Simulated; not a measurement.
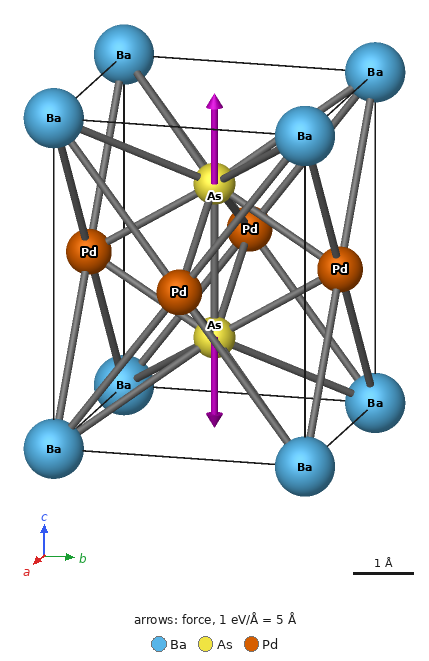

Starting geometry of a crystal of BaAs2Pd2 (set up in P4/mmm) with the computed forces as purple arrows. The picture is a ball-and-stick view of the cell of the calculation, seen slightly off an axis.

Case: volume × 0.97, shape and atoms relaxed.

Theory: DFT PBE, scalar-relativistic, plane waves, PAW.

The input:
```yaml
crystal:
  lattice:
    - [4.3660806408, 0.0, 0.0]
    - [0.0, 4.3660806408, 0.0]
    - [0.0, 0.0, 5.7205038768]
  atoms:
    - { symbol: Ba, position: [0.0, 0.0, 0.0] }
    - { symbol: As, position: [0.5, 0.5, 0.7326041503] }
    - { symbol: As, position: [0.5, 0.5, 0.2673958497] }
    - { symbol: Pd, position: [0.5, 0.0, 0.5] }
    - { symbol: Pd, position: [0.0, 0.5, 0.5] }
basis:
  ecutwfc: 420
kpoints:
  mp_grid: { grid: [8, 8, 6] }
hamiltonian:
  xc: pbe
scf:
  occupations: { method: gaussian, width: 0.1 }
output:
  forces: true
  stress: true
  eigenvalues: true
  write_density: true
  write_potential: true
  elf: true
  volumetric_format: npy
relax:
  adjacent_minimum: "off"
  f_tol: 0.01
  max_steps: 30
  cell: { stress_tol: 0.1, fix: [volume] }
```

Command:
```bash
dft run input.yaml --threads 2 --pin off --max-ram 5120MiB --backend cpu --events-out ev --progress --plain --runs-dir out
```

### What follows when this structure is relaxed?

It isn't relaxed: the largest force vector, on As atoms, is 0.31 eV/Å. The atoms end up moving mostly along the starting forces (cosine between the two patterns 1.00). The energy falls by 2.9 meV per atom in 2 accepted moves (3 points after the start). Largest force component: 0.31 eV/Å at the start, 0.007 eV/Å at the end. The pressure goes from 2.59 to 1.28 GPa. At 1 point the geometry stayed and the basis and grid were re-selected for the new cell (energy shift of less than 0.05 meV per atom at most each time). The largest moves relative to the cell, 0.046 Å, are those of As2 and As3. As3 goes along −c. Ba and Pd stay in place. The drawn cell changes at constant volume: a = b 4.366 → 4.389 Å (+0.5 %), c 5.721 → 5.661 Å (−1.0 %). Near-neighbour distances that change, for instance: As2–As3 2.661 → 2.727 Å, As2–Pd4 2.557 → 2.583 Å, Ba1–Pd4 3.598 → 3.582 Å, Ba1–As2 3.445 → 3.433 Å. The space group stays P4/mmm (No. 123). Cost: 42 s on 2 threads of Arm Neoverse V1 (shared host), peak memory 0.56 GiB.
